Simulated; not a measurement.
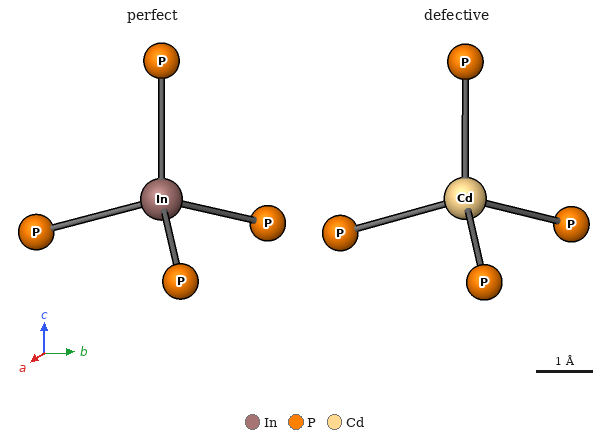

Left: perfect InP. Right: the same region with one point defect, after relaxing the atoms in a supercell of 36 sites. Style: ball-and-stick. Shown: the atoms within 3.8 Å of one point, slightly off an axis.

Computed with DFT PBE, scalar-relativistic, plane waves, PAW. Settings: plane-wave cutoff 420 eV; k-point mesh 2 × 2 × 2; occupations gaussian; smearing width 0.01 eV; mesh shifted by (0.5, 0.5, 0.5); no spin polarisation. The cell is small and the k-mesh coarse, so the numbers are rough. A uniform background neutralises the charged cell. The axes drawn are those of the host's conventional cell.

> Which defect is it?

An indium atom is replaced by cadmium.

The charge state of the cell is +1.

> What does the relaxation do around it?

In the host the In atom has 4 P at 2.58 to 2.59 Å; the Cd atom ends with 4 P at 2.55 to 2.59 Å. Of the host's atoms, an indium atom moves furthest from its site, by 0.03 Å.

Cost: of two of the runs behind this (inputs of 36 atoms), the shorter needed 18 s of wall time and the longer 2.1 min, on 4 threads of AMD EPYC 7R43 (Zen 3) or Intel Xeon Platinum 8175M (Skylake/Cascade Lake). The machines were shared, and the program was a development build.
